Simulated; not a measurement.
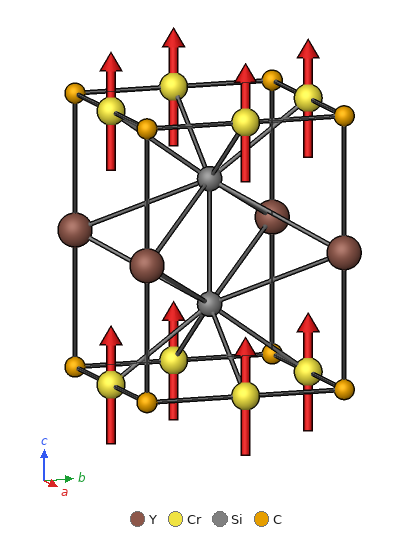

This ball-and-stick model is shown slightly off an axis. The lines enclose the simulation cell; boundary atoms appear with their images. Arrows are the site magnetic moments above 0.25 μB (those induced on non-metal atoms are left out); longer means larger, and red and blue are up and down (without spin-orbit coupling the axis itself is arbitrary).

This is the state reached for YCr2Si2C. Theory: DFT PBE, scalar-relativistic, plane waves, PAW. Numerical settings: cutoff 420 eV, a 10×10×8 k-point mesh, Gaussian smearing of 0.1 eV, collinear spins.

Q: Read the magnetic state from the picture.

A: Parallel main moments (within this cell). Site moments: 2 Cr +0.6 μB. The net spin moment of the whole cell is 1.4 μB.

Origin of the cell: a structure listed in the Materials Project. This is the structure after a relaxation with the program, DFT PBE, scalar-relativistic, plane waves, PAW.

Run time: the PBE cell relaxation behind this (6 atoms in its input) needed 11 min on 2 threads of Intel Xeon at 2.5 GHz (Skylake/Cascade Lake). The host was shared with other jobs. The program was a development build.
